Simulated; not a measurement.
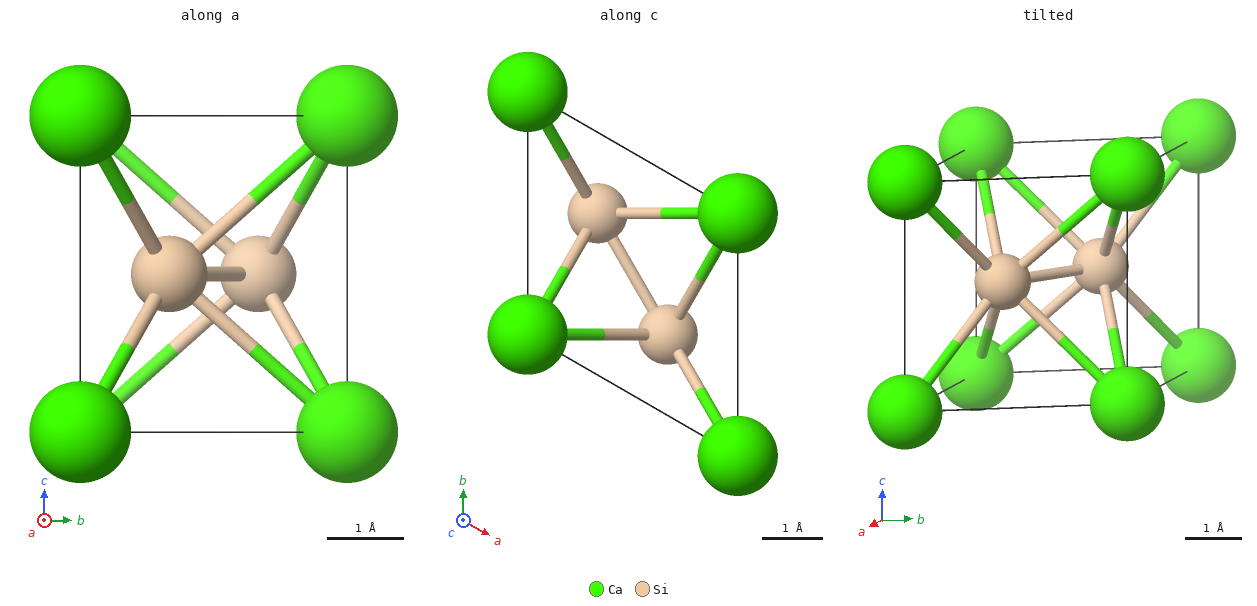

We look at a ball-and-stick model of the crystal along the a axis, along the c axis and slightly off an axis. Atoms at the boundary of the conventional unit cell (the box) are drawn once for each face, edge or corner they touch.

Size of the cell: a = 4.103 Å, b = 4.103 Å, c = 4.211 Å, α = 90.00°, β = 90.00°, γ = 120.00°.

Pairs joined by sticks: Ca–Si up to 3.73 Å, Si–Si up to 2.58 Å (cut-off distances).

Determine the stoichiometry.

CaSi2. The cell holds 1 Ca, 2 Si, counting shared atoms by their share.

Determine the space group.

P6/mmm (No. 191), with Ca on 1a and Si on 2d.

How do the bonded atoms link up through the crystal?

With all bonds counted the structure is a three-dimensional framework. Leaving out the bonds to Ca, what remains is Si layers parallel to (001).

The initial geometry was a structure listed in the Materials Project. Earlier steps of the study may have refined or changed the cell and positions. It was set up as input for a calculation with the program.

The PBE single point behind this (3 atoms in its input) was stopped at its time limit after 53 s of wall time on one thread (processor not recorded). Command: `dft run input.yaml --threads 1 --pin off --max-ram 1331MiB --backend cpu --events-out ev --progress --plain --runs-dir out`. The program was a development build.
